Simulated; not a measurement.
Al17N18 (cell with a defect)

```
Al N
1.0
    -4.67067    2.69661    4.98365
     0.00000   -5.39323    4.98365
     4.67067    2.69661    4.98365
Al N
17 18
Direct
  0.72234 0.38726 0.39239
  0.05399 0.72550 0.72251
  0.05398 0.05563 0.39238
  0.39222 0.38727 0.72252
  0.72236 0.72549 0.05416
  0.72068 0.05395 0.72085
  0.05467 0.38794 0.05484
  0.39223 0.05561 0.05416
  0.77909 0.77491 0.44180
  0.11051 0.44379 0.44186
  0.44163 0.77491 0.77925
  0.44163 0.11237 0.44181
  0.77805 0.44427 0.77821
  0.11052 0.77496 0.11069
  0.11099 0.11133 0.77821
  0.44170 0.44381 0.11070
  0.77804 0.11132 0.11115
  0.52922 0.86250 0.52939
  0.84903 0.51504 0.51651
  0.18176 0.84962 0.84920
  0.18176 0.18232 0.51651
  0.51635 0.51504 0.84921
  0.84904 0.84962 0.18193
  0.84892 0.18221 0.84910
  0.18190 0.51518 0.18207
  0.51634 0.18231 0.18193
  0.59056 0.55583 0.22272
  0.90474 0.23802 0.23881
  0.22253 0.55581 0.59074
  0.22256 0.92383 0.22271
  0.57133 0.23789 0.57151
  0.90475 0.57192 0.90491
  0.90461 0.90462 0.57150
  0.23865 0.23802 0.90492
  0.57134 0.90460 0.90477
```

Spin-polarised.

Method: DFT PBEsol, scalar-relativistic, plane waves, PAW.

Core electrons are frozen (PAW), and the valence fields are smoothed inside the atomic spheres.

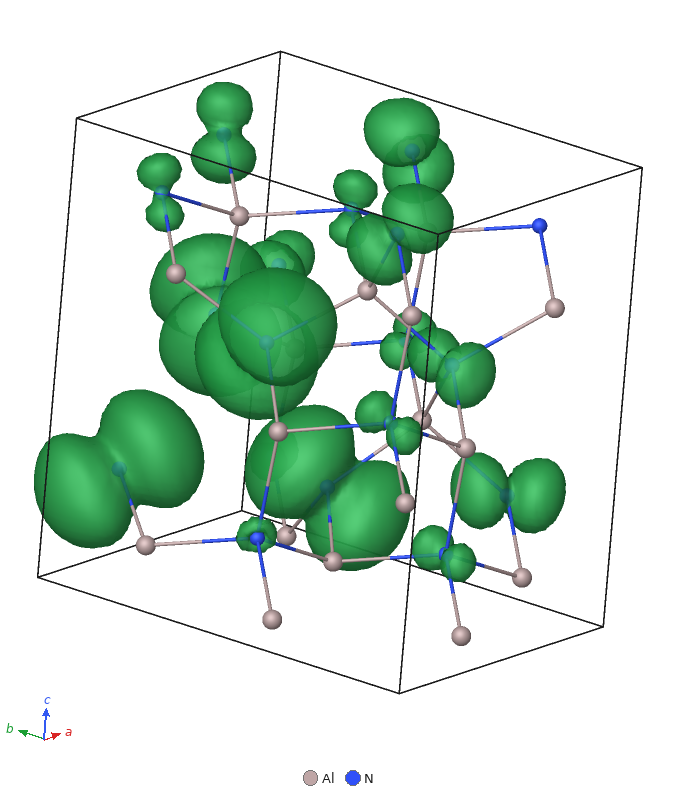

Figure 1. Isosurface of the spin density (up minus down) at +0.015 e/Å³ (green), seen at an oblique angle. Sticks mark near contacts.

Where is the spin, and how is it ordered?

Answer. The largest spin moments sit on N: +0.4 μB (×4) in one cell of 35 atoms, with smaller moments on other sites: N (up to +0.06 μB): parallel main moments (a ferromagnetic arrangement) in this solution. The cell of the calculation (35 atoms) carries 3.0 μB of net spin moment.

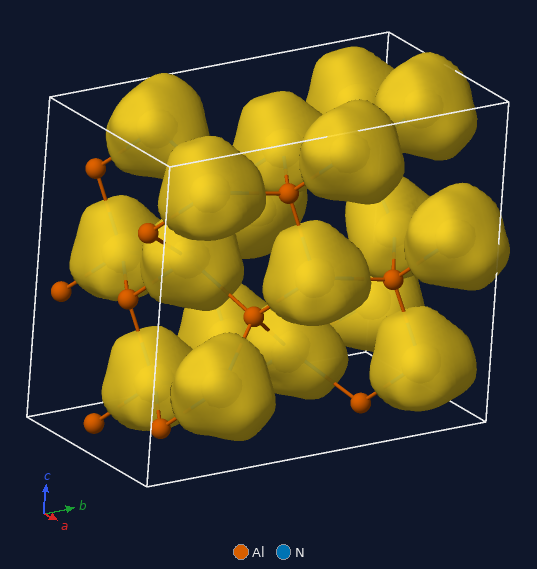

Figure 2. Isosurface of the electron localisation function at 0.65 (yellow), seen slightly off an axis. Core shells and regions of very low density are left out. Sticks mark near contacts.

Describe the localisation domains.

Answer. The surface consists of 18 regions on N in which the atom's valence shell and bonds are merged, counted in one cell of 35 atoms. Regions shared between cells count once. Profiles from the grid: Al–N (1.85 Å): the ELF peaks at about 0.90 between the atoms (a polar covalent bond). Al–N (1.89 Å): the ELF peaks at about 0.90 in the valence shell of N, 0.8 Å from its nucleus, and is about 0.85 at the midpoint.

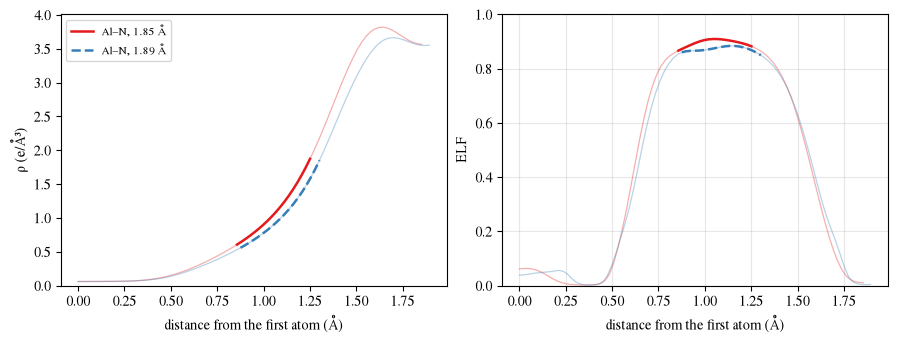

Figure 3. Valence pseudo-density and electron localisation function along straight lines between neighbouring atoms. Thin, pale parts lie inside the atomic spheres.

What can be read from the curves?

Answer. Al–N (1.85 Å): ρ is about 0.74 e/Å³ halfway; the ELF peaks at about 0.90 between the atoms: a shared but strongly polarised pair.
Al–N (1.89 Å): ρ at the midpoint is about 0.68 e/Å³; the ELF peaks at about 0.90 in the valence shell of N, 0.8 Å from its nucleus, and is about 0.85 at the midpoint.

Does the calculation give a band gap?

Answer. It is gapped, with a Kohn–Sham gap of 0.60 eV on the k-point mesh, an upper bound to the gap of this method.

Timing: the PBEsol relaxation behind this (35 atoms in its input) took 16 s on 8 threads of Intel Xeon Platinum 8581C (Emerald Rapids), with a peak memory of 1.7 GiB. Launch command: `dft run input.yaml --threads 8 --pin off --max-ram 16384MiB --backend cpu --events-out ev --progress --plain --runs-dir out`. The host was shared with other jobs. The program was a development build.
